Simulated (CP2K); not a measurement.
System: SiO₂, space group Imma, 12 atoms in the primitive cell.

```
Si O
1.0
     7.03049    0.00000    0.00000
    -1.41822    6.88596    0.00000
    -0.53951   -5.29035    4.59879
Si O
4 8
Cartesian
  0.4079 3.6207 1.9103
  -0.2185 -3.7751 4.2097
  4.6649 -2.0251 2.6885
  5.2912 5.3707 0.3891
  3.2455 -2.6452 2.2994
  0.0000 0.0000 0.0000
  5.4182 -1.5510 1.3483
  0.6334 2.3488 0.9511
  1.0727 -3.7393 3.2505
  4.4394 -0.7532 3.6477
  5.5378 -3.1462 3.4491
  -0.4651 4.7418 1.1497
```

CP2K; PBEsol, POTENTIAL_UZH Si GTH-PBE-q4, O GTH-PBE-q6; TZVP-MOLOPT-PBE-GTH basis, no spin polarisation, no spin-orbit coupling, 6×6×6 k mesh, Fermi-Dirac smearing of 0.05 eV.

What does the calculation give for the electronic structure? The path is Γ–X–L–T–W–R–X1–Z–Γ–Y–S–W|L1–Y|Y1–Z.

An insulator. The gap along this path is 5.50 eV and direct: both edges lie at Γ. At Z the top valence band lies only 0.03 eV lower. The top valence level at Γ is a single band, not degenerate (spin aside). The top valence band spans 0.4 eV and the lowest conduction band 2.7 eV. The direct gaps are 8.37 eV at X1, 8.34 eV at L and 8.38 eV at W.

The potentials were made for another functional. The basis of atomic orbitals isn't converged, which shifts gaps and empty levels. LDA, GGA and most meta-GGA functionals understate gaps. The usual form of SiO2 is α-quartz. In reduced coordinates of the cell that was run, X is (0.325, −0.325, −0.325), L is (0.292, −0.359, −0.292), T is (0, −0.5, 0), W is (−0.25, −0.25, −0.25), R is (0, 0, −0.5), X1 is (−0.325, 0.325, −0.675), Z is (−0.5, 0.5, −0.5), Y is (−0.466, −0.466, 0.466), S is (−0.5, 0, 0), L1 is (−0.292, −0.641, 0.292) and Y1 is (−0.534, 0.466, −0.466).

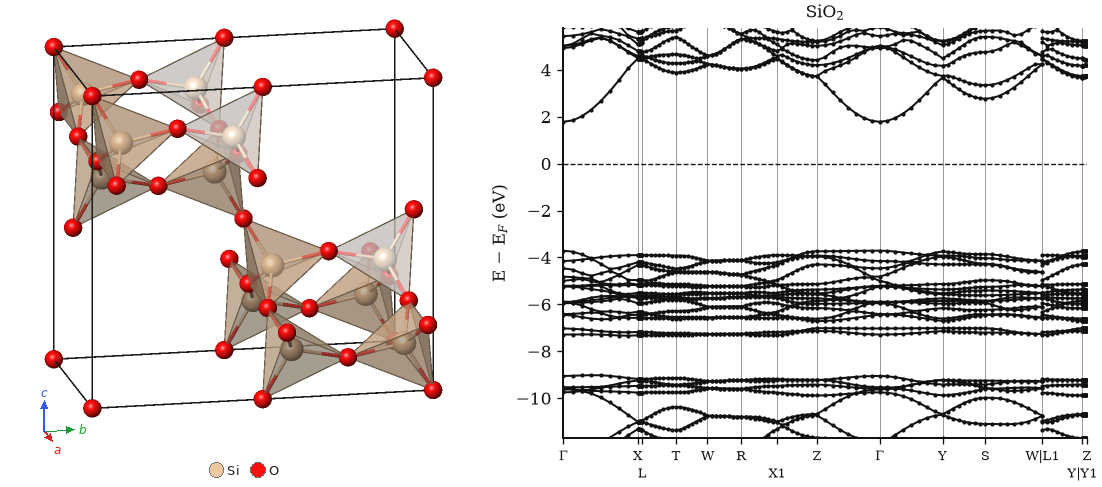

Band structure, beside the structure. Energies are counted from the Fermi level.

The PBEsol band structure behind this (12 atoms in its input) took 41 s of wall time on 8 MPI ranks of Intel Xeon Platinum 8488C (Sapphire Rapids). Command: `OMP_NUM_THREADS=1 mpirun -n 8 cp2k.psmp -i sio2_bands.inp -o sio2_bands.out`. The host was shared with other jobs, which can slow a run.
